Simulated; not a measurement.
## What a change does: single-point calculation on SnO2

System: SnO2 (6 atoms in the cell).
Method of run A: DFT LDA, scalar-relativistic, plane waves, PAW, no spin polarisation.

The structure derives from a Materials Project entry. Text and figures count atoms from 1; the logs count them from 0 in places.

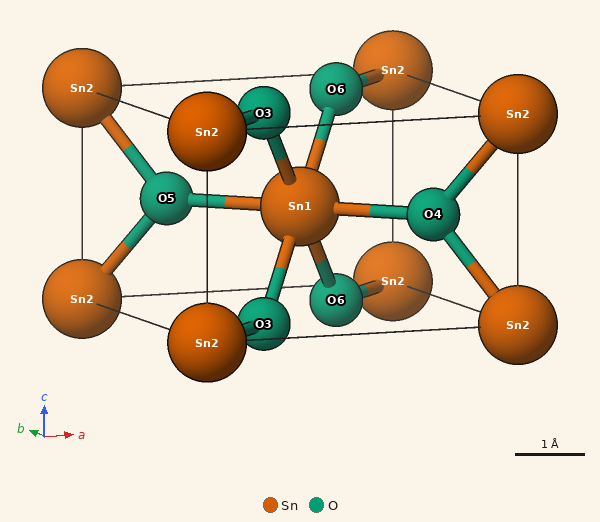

The structure as given in the input (ball-and-stick view of the cell of the calculation, seen slightly off an axis; atoms are numbered from 1 in the order of the input). An atom can appear more than once, as a periodic image.

## The input, run A
```yaml
crystal:
  lattice:
    - [4.8629096204, 0.0, 0.0]
    - [0.0, 4.8659738742, 0.0]
    - [0.0, 0.0, 3.0943188179]
  atoms:
    - { symbol: Sn, position: [0.5, 0.5, 0.5] }
    - { symbol: Sn, position: [0.0, 0.0, 0.0] }
    - { symbol: O, position: [0.3055669685, 0.3065721192, 0.0] }
    - { symbol: O, position: [0.8055669685, 0.1934278808, 0.5] }
    - { symbol: O, position: [0.1944330315, 0.8065721192, 0.5] }
    - { symbol: O, position: [0.6944330315, 0.6934278808, 0.0] }
basis:
  ecutwfc: 420
kpoints:
  mp_grid: { grid: [6, 6, 8] }
hamiltonian:
  xc: lda
scf:
  occupations: { method: gaussian, width: 0.05 }
output:
  forces: true
  stress: true
  eigenvalues: true
```

Command:
```bash
dft run input.yaml --threads 2 --pin off --max-ram 5120MiB --backend cpu --events-out ev --progress --plain --runs-dir out
```

Hardware: 2 threads of AMD EPYC (Zen 5), 16 GiB of memory available, shared host.

## Output, shortened to warnings, some set-up lines, iterations and results (run A)
```
Basis set: ecut = 420 eV, 1431 PW (Γ)
Symmetry: 8 space group operations
k-points: 80 of 288
Initial density: superposition of atomic densities (neutral atoms: chi_scale 0, normalization atom), corrected by the library's trained network
[...]
SCF iter   1: F=—  HF=-13980.296205 eV  |F-HF|=—  |Δ(HF+E_count)|=         —  Δρ=1.88e-2  dr2=2.16e-1  ethr=1.77e-3  ⟨swp⟩=6.0  Hψ=11308  notcnv=0  defer=6
SCF iter   2: F=—  HF=-13980.233897 eV  |F-HF|=—  |Δ(HF+E_count)|=   6.23e-2  Δρ=4.84e-3  dr2=6.65e-3  ethr=4.14e-4  ⟨swp⟩=2.3  Hψ=4356  notcnv=0  defer=148
SCF iter   3: F=—  HF=-13980.231563 eV  |F-HF|=—  |Δ(HF+E_count)|=   2.33e-3  Δρ=2.11e-3  dr2=1.72e-3  ethr=1.28e-5  ⟨swp⟩=2.6  Hψ=4301  notcnv=0  defer=68
SCF iter   4: F=—  HF=-13980.230991 eV  |F-HF|=—  |Δ(HF+E_count)|=   5.72e-4  Δρ=3.56e-4  dr2=6.87e-5  ethr=3.32e-6  ⟨swp⟩=2.0  Hψ=4256  notcnv=0  defer=68
SCF iter   5: F=—  HF=-13980.230987 eV  |F-HF|=—  |Δ(HF+E_count)|=   4.50e-6  Δρ=7.40e-5  dr2=3.03e-6  ethr=1.32e-7  ⟨swp⟩=1.8  Hψ=3100  notcnv=0  defer=68
SCF iter   6: F=-13980.230988 eV  HF=-13980.230988 eV  |F-HF|=4.75e-8  |Δ(HF+E_count)|=   7.80e-7  Δρ=1.26e-5  dr2=9.90e-8  ethr=1.92e-10  ⟨swp⟩=8.5  Hψ=12676  notcnv=0
SCF 1 converged in 6 iterations: F = -13980.230988 eV  dr2 = 9.90e-8
SCF converged after 6 iterations
Free energy (F): -13980.230988 eV
Harris-Foulkes:  -13980.230988 eV  (|F-HF|=4.75e-8)
Internal energy: -13980.230988 eV  (E = F + TS)
E sigma→0 (E₀):  -13980.230988 eV
Fermi energy:    9.308908 eV
--- Per-component energies (eV) ---
  E_band       = -151.801235
  E_kinetic    = 1079.137636
  E_local      = -2958.400352  (includes V_loc(G=0)·N_el)
  E_nonlocal   = 150.647017
  E_hartree    = 1517.101092
  E_xc         = -1041.497582
  E_vxc        = -563.745762  (∫ρ·V_xc dr)
  E_paw        = -8601.924629  (= ΣΔE_a)
  E_vpaw       = -893.671216  (= ΣTr[D̂ρ^β])
  E_aug_tail   = 0.010088  (compensation charges beyond the density's cutoff)
  E_ewald      = -4126.541741
  E_core_change = 1.237482  (= ΣΔE_core)
  E_smearing   = -0.000000  (= −TS)
  E_closure    = -0.000000  (closes the sum)
  Σ components = -13980.230988   (vs F -13980.230988, Δ=0.00e0)
--- Forces (eV/Å), atoms counted from 1 ---
  atom   1  Sn     0.00000000     0.00000000     0.00000000
  atom   2  Sn     0.00000000     0.00000000     0.00000000
  atom   3  O     -0.02544728    -0.02895583     0.00000000
  atom   4  O     -0.02544728     0.02895583     0.00000000
  atom   5  O      0.02544728    -0.02895583     0.00000000
  atom   6  O      0.02544728     0.02895583     0.00000000
  max |Σ_I F_I| component: 6.94e-18 eV/Å
--- Stress (GPa, compression-positive) ---
       -7.081895       0.000000       0.000000
        0.000000      -7.089637       0.000000
        0.000000       0.000000       4.976745
  P = ⅓ Tr σ = -3.0649 GPa (-30.649 kbar)
```

Run B used a changed input.

## The two runs side by side

| quantity | run A | run B |
| --- | --- | --- |
| outcome | converged | converged |
| free energy per atom (eV) | −2330.0385 | −2330.0026 |
| gap on the mesh (eV) | 1.05 | 0.18 |
| pressure (GPa) | −3.06 | −15.45 |
| volume per atom (Å³) | 12.20 | 12.96 |
| largest force (eV/Å) | 0.039 | 0.263 |
| SCF iterations | 6 | 6 |
| irreducible k-points | 80 | 80 |
| plane waves at Γ | 1431 | 1511 |
| wall time (shared host) | 2.2 s | 2.3 s |

What was changed in the input?

The change (lines with − go, lines with + come):
```diff
-    - [0.0, 0.0, 3.0943188179]
+    - [0.0, 0.0, 3.2857199819]
```

With the same functional and potentials, run B lies 35.9 meV per atom higher. The gap on the mesh goes from 1.05 to 0.18 eV. The pressure goes from −3.06 to −15.45 GPa. The largest force goes from 0.039 to 0.263 eV/Å. The volume per atom goes from 12.20 to 12.96 Å³. The number of SCF iterations is the same. The plane waves at Γ go from 1431 to 1511.

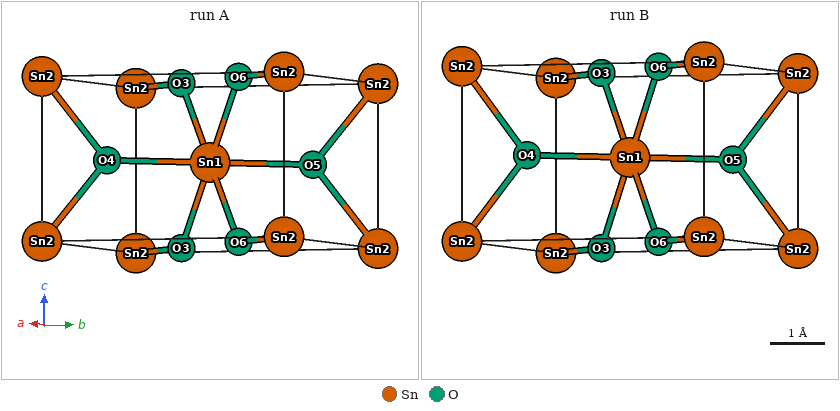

The two input geometries at one scale (ball-and-stick view of the cell of the calculation, seen at an oblique angle). No atom moves by more than 0.005 Å relative to the cell. The drawn cell changes as follows: a stays at 4.863 Å, b stays at 4.866 Å, c 3.094 → 3.286 Å (+6.2 %); the volume changes by +6.2 %. Among the contacts that change: Sn1–O3 2.043 → 2.116 Å.

## Output, shortened to warnings, some set-up lines, iterations and results (run B)
```
Basis set: ecut = 420 eV, 1511 PW (Γ)
Symmetry: 8 space group operations
k-points: 80 of 288
Initial density: superposition of atomic densities (neutral atoms: chi_scale 0, normalization atom), corrected by the library's trained network
[...]
SCF iter   1: F=—  HF=-13980.089627 eV  |F-HF|=—  |Δ(HF+E_count)|=         —  Δρ=1.95e-2  dr2=2.57e-1  ethr=1.77e-3  ⟨swp⟩=6.0  Hψ=11287  notcnv=0  defer=8
SCF iter   2: F=—  HF=-13980.019701 eV  |F-HF|=—  |Δ(HF+E_count)|=   6.99e-2  Δρ=4.98e-3  dr2=1.28e-2  ethr=4.95e-4  ⟨swp⟩=2.5  Hψ=4372  notcnv=0  defer=145
SCF iter   3: F=—  HF=-13980.015967 eV  |F-HF|=—  |Δ(HF+E_count)|=   3.73e-3  Δρ=2.13e-3  dr2=2.27e-3  ethr=2.45e-5  ⟨swp⟩=2.1  Hψ=4125  notcnv=0  defer=65
SCF iter   4: F=—  HF=-13980.015412 eV  |F-HF|=—  |Δ(HF+E_count)|=   5.55e-4  Δρ=3.54e-4  dr2=7.00e-5  ethr=4.37e-6  ⟨swp⟩=2.2  Hψ=3402  notcnv=0  defer=65
SCF iter   5: F=—  HF=-13980.015417 eV  |F-HF|=—  |Δ(HF+E_count)|=   4.71e-6  Δρ=8.98e-5  dr2=6.68e-6  ethr=1.35e-7  ⟨swp⟩=1.8  Hψ=3838  notcnv=0  defer=65
SCF iter   6: F=-13980.015418 eV  HF=-13980.015418 eV  |F-HF|=1.45e-8  |Δ(HF+E_count)|=   1.09e-6  Δρ=1.02e-5  dr2=9.24e-8  ethr=1.92e-10  ⟨swp⟩=8.2  Hψ=12768  notcnv=0
SCF 1 converged in 6 iterations: F = -13980.015418 eV  dr2 = 9.24e-8
SCF converged after 6 iterations
Free energy (F): -13980.015418 eV
Harris-Foulkes:  -13980.015418 eV  (|F-HF|=1.45e-8)
Internal energy: -13980.015410 eV  (E = F + TS)
E sigma→0 (E₀):  -13980.015414 eV
Entropy (-TS):   -0.000008 eV (-0.001 meV/atom)
Fermi energy:    8.041985 eV
--- Per-component energies (eV) ---
  E_band       = -192.744617
  E_kinetic    = 1069.657635
  E_local      = -3019.828153  (includes V_loc(G=0)·N_el)
  E_nonlocal   = 149.309590
  E_hartree    = 1529.311271
  E_xc         = -1038.911859
  E_vxc        = -560.390685  (∫ρ·V_xc dr)
  E_paw        = -8599.215623  (= ΣΔE_a)
  E_vpaw       = -890.140301  (= ΣTr[D̂ρ^β])
  E_aug_tail   = 0.010002  (compensation charges beyond the density's cutoff)
  E_ewald      = -4071.585756
  E_core_change = 1.237482  (= ΣΔE_core)
  E_smearing   = -0.000008  (= −TS)
  E_closure    = 0.000000  (closes the sum)
  Σ components = -13980.015418   (vs F -13980.015418, Δ=0.00e0)
--- Forces (eV/Å), atoms counted from 1 ---
  atom   1  Sn     0.00000000     0.00000000     0.00000000
  atom   2  Sn     0.00000000    -0.00000000     0.00000000
  atom   3  O      0.18901240     0.18307941     0.00000000
  atom   4  O      0.18901240    -0.18307941     0.00000000
  atom   5  O     -0.18901240     0.18307941     0.00000000
  atom   6  O     -0.18901240    -0.18307941     0.00000000
  max |Σ_I F_I| component: 5.55e-17 eV/Å
--- Stress (GPa, compression-positive) ---
      -14.013131       0.000000       0.000000
        0.000000     -14.022203       0.000000
        0.000000       0.000000     -18.323478
  P = ⅓ Tr σ = -15.4529 GPa (-154.529 kbar)
```

For run B: The cell is under a tension of 15.5 GPa at this level, so it is not at its equilibrium volume.
